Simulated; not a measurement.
```
Nd Sb
1.0
    -3.16900    0.00000   -3.16900
    -3.16900    3.16900    0.00000
     0.00000    3.16900   -3.16900
Nd Sb
1 1
Direct
  0.00070 0.98956 0.01109
  0.48911 0.50657 0.49630
```

Space group P1; changed on purpose from its base cell (atoms moved at random by about 0.05 A); computed pressure about 2 GPa in this cell; the SCF solution may not be the lowest one; no Hubbard U on the f states and no spin–orbit coupling; the program warned that an open shell was started evenly filled; spin-polarised.

Level of theory: Kohn-Sham DFT of a periodic cell, PBE, built-in PAW.

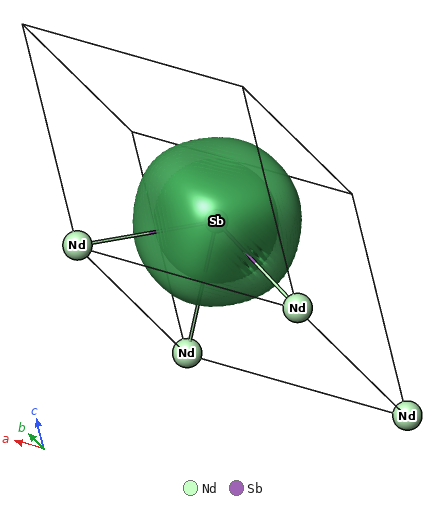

NdSb. Isosurface of the ELF at 0.55 (green), seen at an oblique angle. Core shells and regions of very low density are left out. Sticks mark near contacts.

Identify the bonds, lone pairs and shells in this picture.

Answer. The ELF exceeds this value in one region wrapped around Sb (its valence shell), counted in one cell of 2 atoms. Regions shared between cells count once.

Values along the shortest contacts:
Nd–Sb (3.09 Å): the ELF peaks at about 0.55 in the valence shell of Sb, 1.3 Å from its nucleus, and drops to about 0.20 between the two atoms; no localised pair shows between them. Nd–Sb (3.15 Å): the ELF peaks at about 0.60 in the valence shell of Sb, 1.3 Å from its nucleus, and drops to about 0.20 between the two atoms; no localised pair shows between them.

A run of the PBE single point behind this (2 atoms in its input) took 99 s of wall time on one thread of Intel Xeon at 2.3 GHz, with a peak memory of 0.68 GiB. Command: `dft run input.yaml --threads 1 --pin off --max-ram 3584MiB --backend cpu --events-out ev --progress --plain --runs-dir out`. The host was shared with other jobs. The program was a development build.
